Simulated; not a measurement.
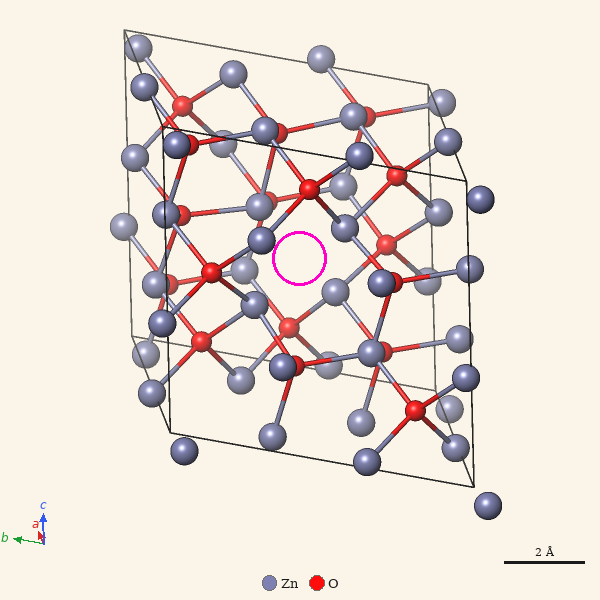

A ball-and-stick rendering, viewed from a general direction. Atoms at the boundary of the supercell (the box) are drawn once for each face, edge or corner they touch. The host is ZnO, in a cell of 36 sites, and the cell is neutral. A ring marks the defect's site.

### What kind of defect was put in?

An oxygen vacancy. Around the empty site lie four Zn at about 1.8 Å.

Theory: DFT PBE, scalar-relativistic, plane waves, PAW. Numerical settings: wavefunction cutoff 420 eV, Brillouin-zone sampling on a 2×2×2 mesh, Gaussian smearing of 0.02 eV, collinear spins.

### Is the defect magnetic?

No net moment in this solution.

The atoms were relaxed in the host's cell with the program, DFT PBE, scalar-relativistic, plane waves, PAW.

Cost: the PBE relaxation behind this (35 atoms in its input) took 3.6 min (wall time) on 8 threads of Arm Neoverse N1, with a peak memory of 3.2 GiB. The machine was shared, and the program was a development build.
